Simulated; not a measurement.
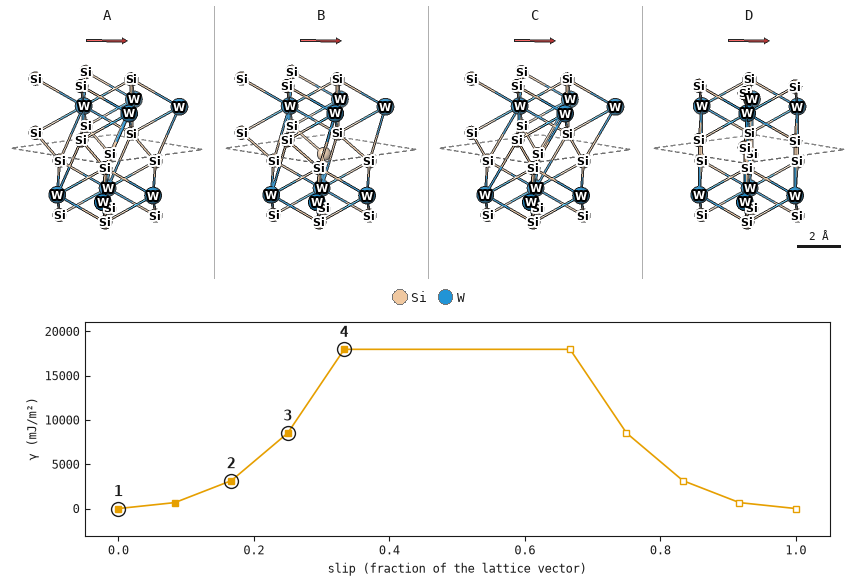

A scan of a crystal of Si2W (I4/mmm): the crystal above a cut along the (0 0 1) plane of the conventional cell (between a plane of Si below and one of Si above, 1.32 Å apart) is slid rigidly by fractions of an in-plane lattice vector 4.53 Å long (a generalised stacking fault). One cut stands in each cell, which starts 15.6 Å high; nothing is relaxed, and the dashed outline marks the cut, the arrow on top the direction of slip. The frames are shuffled; the numbered points of the plot belong to them. Hollow markers are points alike by symmetry, not computed again. Style: ball-and-stick. Shown: the layers on both sides of the cut, from the side, nearly along the cut plane.

Computed with an electronic-structure code, DFT PBEsol, scalar-relativistic, plane waves, PAW. Settings: plane-wave cutoff 420 eV; k-point mesh 15 × 15 × 3; occupations gaussian; smearing width 0.15 eV; no spin polarisation. Energies (free energies at the smearing named) are counted from the relaxed crystal.

Match the frames to the points.

Point 1 is frame D (the slip 0.00, 0 mJ/m²); 2 is frame B (the slip 0.167, 3150 mJ/m²); 3 is frame A (the slip 0.25, 8530 mJ/m²); 4 is frame C (the slip 0.333, 17976 mJ/m²). The curve starts and ends at zero, since a full lattice vector restores the crystal. Its highest computed point is 17976 mJ/m² at slip 0.333 and 0.667. The points are too sparse to place its extrema closely. Relaxation across the fault would lower the values.

Timing: 5 of the runs behind this (PBEsol single point; inputs of 12 atoms) took 24 to 51 s of wall time each (median 50 s), on 2 threads of Arm Neoverse V2. Launch command: `dft run input.yaml --threads 2 --pin off --max-ram 5120MiB --backend cpu --events-out ev --progress --plain --runs-dir out`. The hosts were shared with other jobs. The program was a development build.
